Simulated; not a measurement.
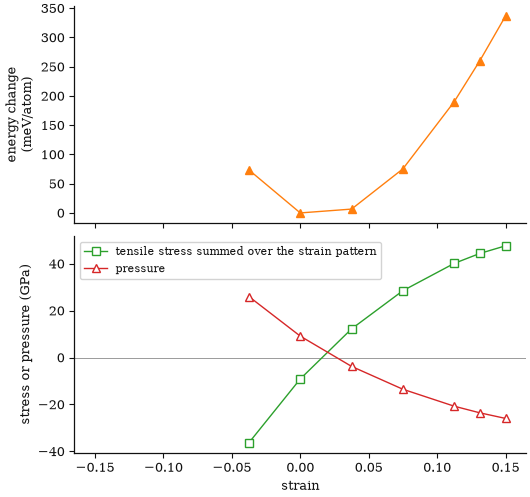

The picture above shows the energy change, tensile stress summed over the strain pattern and pressure against strain for Ir, space group Fm-3m (No. 225).

Structure:
```
CELL_PARAMETERS angstrom
0.00000 1.91970 1.91970
1.91970 0.00000 1.91970
1.91970 1.91970 0.00000
ATOMIC_POSITIONS crystal
Ir 0.00000 0.00000 0.00000
```

Computed with an electronic-structure code: homogeneous strain of a crystal along one Voigt pattern with engineering shear, fractional coordinates fixed, by plane-wave density functional theory with PAW datasets, free energies less that of the undisturbed cell, pressure positive in compression; scalar-relativistic. Level: PBE, no spin polarisation.

wave cutoff 420 eV; k mesh 22×22×22; occupations Gaussian; smearing width 0.15 eV; k shift (0, 0, 0) (mesh steps); start as given; strain pattern (0, 0, 1, 0, 0, 0) (xx yy zz yz xz xy with engineering shear).

The points at strain −0.1500, −0.1125 and −0.0750 are left out of the plot. What values does the calculation give there?

| strain | energy change (meV/atom) | tensile stress summed over the strain pattern (GPa) | pressure (GPa) |
| --- | --- | --- | --- |
| −0.1500 | 987 | −157 | 110 |
| −0.1125 | 545 | −110 | 75 |
| −0.0750 | 248 | −70 | 48 |

Note: reference crystal is not relaxed.

Run times: 10 of the runs behind this (PBE single point) took 5.1 to 23 s of wall time each (median 11 s), on one thread of Intel Xeon Platinum 8259CL (Skylake/Cascade Lake). Launch command: `dft run input.yaml --threads 1 --pin off --max-ram 2560MiB --backend cpu --events-out ev --progress --plain --runs-dir out`. The hosts were shared, so the times are rough. The program was a development build.
